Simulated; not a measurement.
A series of calculations on YbCu$_{4}$Au

### Relaxation

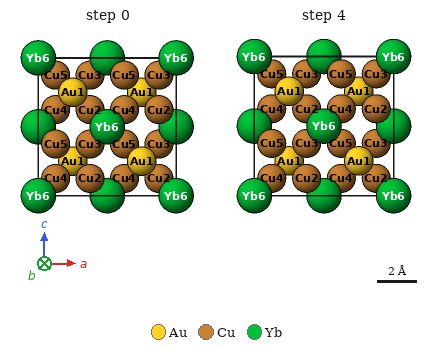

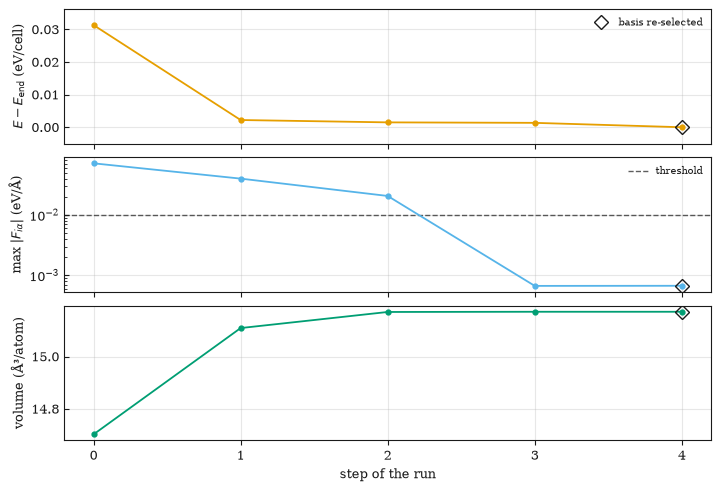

First and last geometry of a relaxation of solid YbCu₄Au (built on the YbCu4Au-type type), with the history of the run. The picture is a spheres-only view of the conventional cell (4 times the calculation's cell), seen along the b axis. Lengths and directions refer to the drawn axes.

All numbers below come from DFT PBE, scalar-relativistic, plane waves, PAW. (plane-wave cutoff 420 eV; k-point mesh 8 × 8 × 8; occupations gaussian; smearing width 0.05 eV; no spin polarisation; cell and atoms relaxed; force threshold 0.01 eV/Å; at most 60 steps)

Q: What do the curves and the structures tell?

A: It converged. The energy falls by 31.3 meV per cell of the calculation in 3 accepted moves (4 points after the start). The largest force component goes from 0.072 to 0.00067 eV/Å. Pressure: 3.52 GPa at the start and −0.01 GPa at the end. The SCF was repeated once at an unchanged geometry on a basis and grid sized afresh for the cell, which shifted the energy by 1.3 meV per cell of the calculation at most. The largest moves relative to the cell, 0.007 Å, are those of Cu2, Cu3, Cu4 and Cu5. Cu5 goes along [−1 −1 1]. Au and Yb stay in place. The volume changes by +3.2 %, with a = b = c 7.066 → 7.141 Å (+1.1 %). Among the contacts that change: Cu2–Cu3 2.500 → 2.537 Å, Au1–Yb6 3.060 → 3.092 Å, Cu2–Yb6 2.930 → 2.962 Å, Au1–Cu2 2.929 → 2.959 Å. The space group stays F-43m (No. 216). Cost: 37 s on 4 threads of Arm Neoverse V2, with other jobs on the host, peak memory 0.55 GiB.

Limits of the set-up: 4f states are treated without a Hubbard U.

### A change

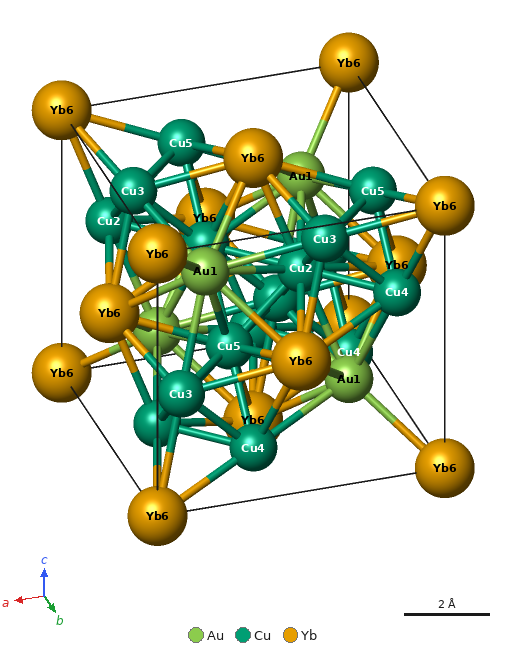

The starting point is crystalline YbCu$_{4}$Au (built on the YbCu4Au-type type). A ball-and-stick model of the conventional cell (4 times the calculation's cell), seen from a free direction. Lengths and directions refer to the drawn axes.

Theory: DFT PBE, scalar-relativistic, plane waves, PAW. Set-up: plane-wave cutoff 420 eV; k-point mesh 8 × 8 × 8; occupations gaussian; smearing width 0.05 eV; no spin polarisation.

Now this is done to it. The cell is strained by +0.5 % along [1 0 1], −0.5 % along [1 0 −1], none along the third axis (volume 0.0 %), the atoms keeping their fractional coordinates. No relaxation follows.

**What does the calculation give for the changed structure?**

Near-neighbour distances before and after: Cu–Cu 2.537 → 2.524 to 2.550 Å, Cu–Cu 2.512 → 2.500 to 2.525 Å, Au–Yb 3.092 → 3.082 to 3.102 Å, Au–Cu 2.959 → 2.951 to 2.967 Å. The space group (tolerance 0.01 Å) goes from F-43m (No. 216) to Imm2 (No. 44). The energy changes by less than 1 meV per atom. The pressure goes from 0.0 to 0.0 GPa. The principal stresses (compression positive) are 0.3 GPa along [1 0 −1], −0.2 GPa along [1 0 1], none along the third axis. The largest force is 0.015 eV/Å, on Au1.

Limits of the set-up: 4f states are treated without a Hubbard U.

### Distortion

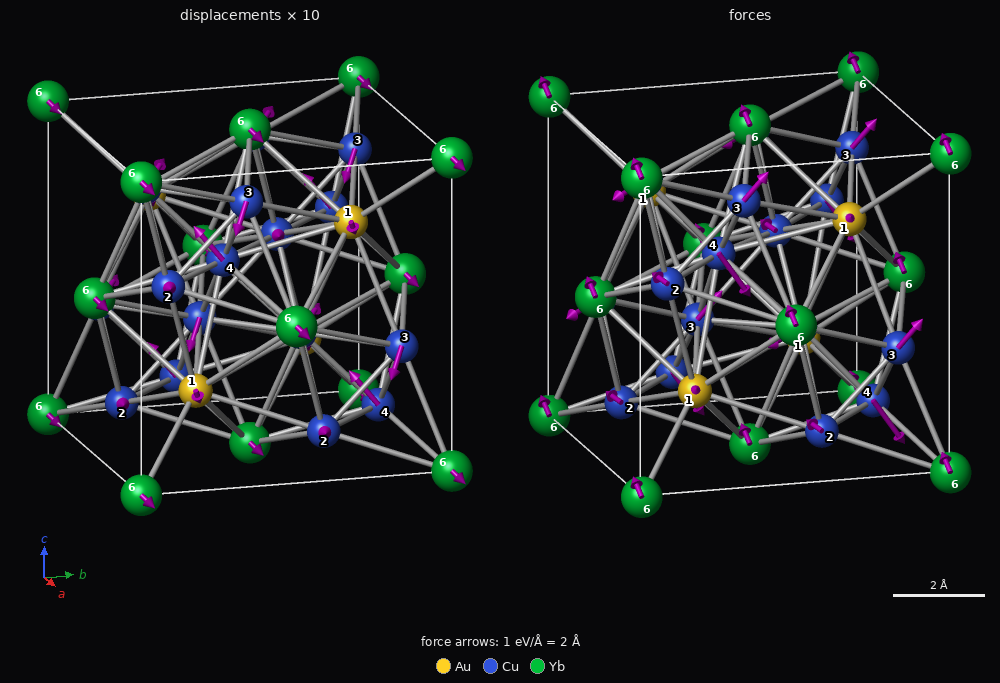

Left: crystalline YbCu₄Au (built on the YbCu4Au-type type), with purple arrows for the displacements applied to it (without the part that the change of the cell carries along). Right: the displaced structure with the computed forces. Besides, the cell is strained by +1.8 % roughly along c, −0.6 % along b, −1.0 % roughly along a (volume +0.2 %). A ball-and-stick model of the conventional cell (4 times the calculation's cell), seen slightly off an axis. Lengths and directions refer to the drawn axes.

Theory: DFT PBE, scalar-relativistic, plane waves, PAW. Set-up: plane-wave cutoff 420 eV; k-point mesh 8 × 8 × 8; occupations gaussian; smearing width 0.05 eV; no spin polarisation.

> Where do the forces point?

Atoms are displaced by up to 0.11 Å (root mean square over those that move 0.08 Å) relative to the cell: Au 0.04 Å along [−1 1 −2], Yb 0.04 Å along [1 1 −1]. No relaxation follows. Some distances before and after: Cu–Cu 2.537 → 2.433 to 2.669 Å, Au–Cu 2.959 → 2.874 to 3.088 Å, Cu–Cu 2.512 → 2.426 to 2.640 Å, Cu–Yb 2.962 → 2.868 to 3.048 Å. The space group (tolerance 0.01 Å) goes from F-43m (No. 216) to P1 (No. 1). The energy rises by 15.5 meV per atom. Pressure: 0.0 GPa before, 0.5 GPa after. The principal stresses (compression positive) are 1.7 GPa roughly along b, 0.2 GPa roughly along a, −0.3 GPa roughly along [1 0 3]. The largest force is 0.66 eV/Å, on a Cu atom. The forces mostly point back along the displacements (cosine −0.89).

Limits of the set-up: 4f states are treated without a Hubbard U.
